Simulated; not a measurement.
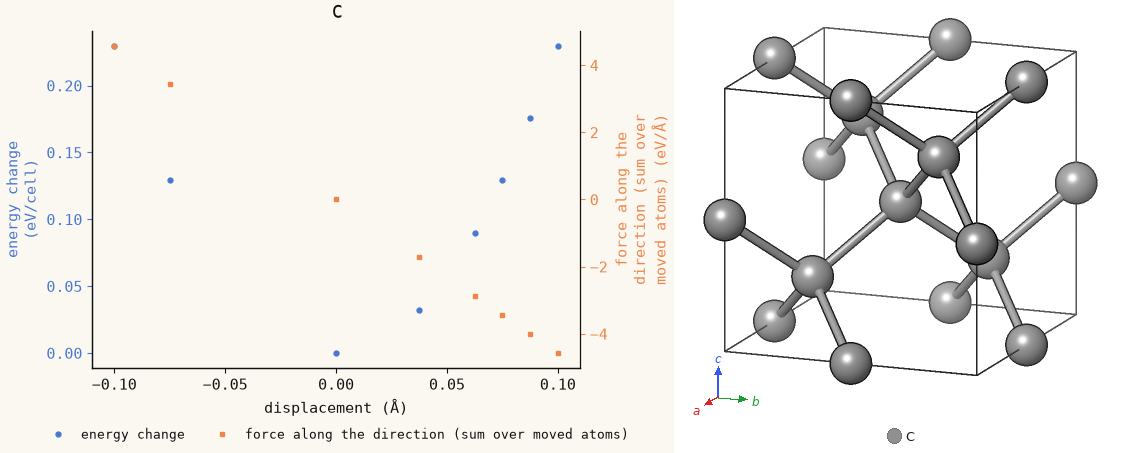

The figure shows the energy change and force along the direction (sum over moved atoms) against displacement for C, space group Fd-3m (No. 227). The cell is drawn beside the plot.

The given structure:
```
CELL_PARAMETERS angstrom
3.56028 0.00000 0.00000
0.00000 -3.56028 0.00000
0.00000 0.00000 -3.56028
ATOMIC_POSITIONS crystal
C 0.50000 0.00000 0.00000
C 0.00000 0.50000 0.00000
C 0.00000 0.00000 0.50000
C 0.50000 0.50000 0.50000
C 0.75000 0.75000 0.75000
C 0.25000 0.25000 0.75000
C 0.25000 0.75000 0.25000
C 0.75000 0.25000 0.25000
```

Calculation: one atom of a crystal moved along a line, all else fixed, by plane-wave density functional theory with PAW datasets, free energies less that of the undisturbed cell; scalar-relativistic. Level: r2SCAN, no spin polarisation.

- wave cutoff: 500 eV
- k mesh: 6×6×6
- occupations: Gaussian
- smearing width: 0.05 eV
- k shift: (0, 0, 0) (mesh steps)
- start: relaxed
- moved atom: 1
- direction: (0, 0, 1) (Cartesian unit vector)

The points at displacement −0.075, −0.025, 0.05 and 0.1 follow from computed ones by symmetry.

The points at displacement −0.0500 Å, −0.0250 Å, 0.0125 Å, 0.0250 Å and 0.0500 Å are left out of the plot. What values does the calculation give there?

| displacement (Å) | energy change (eV/cell) | force along the direction (sum over moved atoms) (eV/Å) |
| --- | --- | --- |
| −0.0500 | 0.0576 | 2.30 |
| −0.0250 | 0.0144 | 1.15 |
| 0.0125 | 0.0036 | −0.58 |
| 0.0250 | 0.0144 | −1.15 |
| 0.0500 | 0.0576 | −2.30 |

Run times: 9 of the runs behind this (r2SCAN single point; inputs of 8 atoms) needed 1.6 to 7.2 s of wall time each (median 5.4 s), on one thread of Intel Xeon 6975P-C (Granite Rapids). Launch command: `dft run input.yaml --threads 1 --pin off --max-ram 2560MiB --backend cpu --events-out ev --progress --plain --runs-dir out`. The hosts were shared with other jobs. The program was a development build.
